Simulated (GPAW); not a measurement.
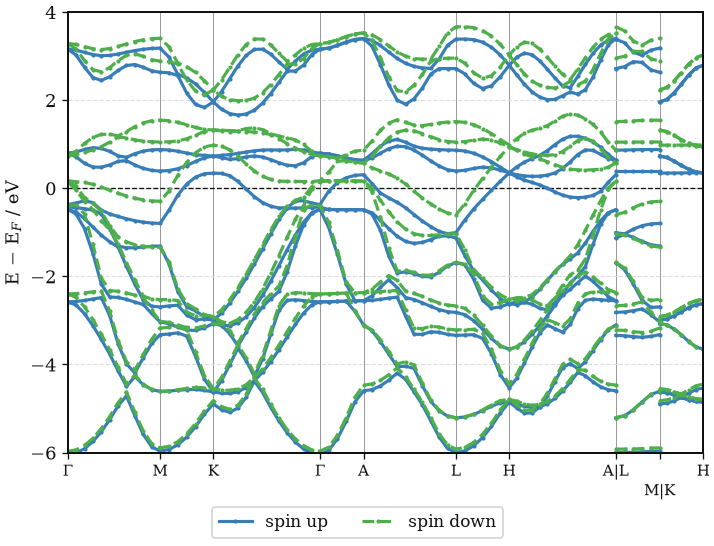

What does this figure show?

Band structure of CdI2-type VSe2, space group P-3m1 (No. 164), 3 atoms in the cell (a = 3.355 Å, c = 6.134 Å (hexagonal axes)). Method: PBE, GPAW PAW data sets (gpaw-data 1.2.1), collinear spin, ferromagnetic start, no spin-orbit coupling, 6×6×3 k mesh, Fermi-Dirac smearing of 0.05 eV (GPAW 26.7.0). Energies are counted from the Fermi level.

A metal: 1 spin-up and 3 spin-down bands cross the Fermi level along this path. Bands cross the Fermi level on Γ–M, M–K, K–Γ, Γ–A, A–L, L–H and H–A, and not on L–M and K–H. At Γ the nearest levels lie 0.37 eV below and 0.14 eV above the Fermi level.

The run ends ferromagnetic, with 0.58 μB a cell. The k mesh is coarse (spacing up to 0.36 Å⁻¹), so the values aren't converged. Spin-orbit coupling is left out, which matters for Se. The magnetic state is the one that this start led to; another may lie lower. Bands are joined in order of energy, so crossings between the computed points show as kinks or gaps.

Run time: the PBE band structure behind this (3 atoms in its input) needed 13 min on one thread of AMD EPYC 7B13 (Zen 3). The host was shared, so the time is rough.
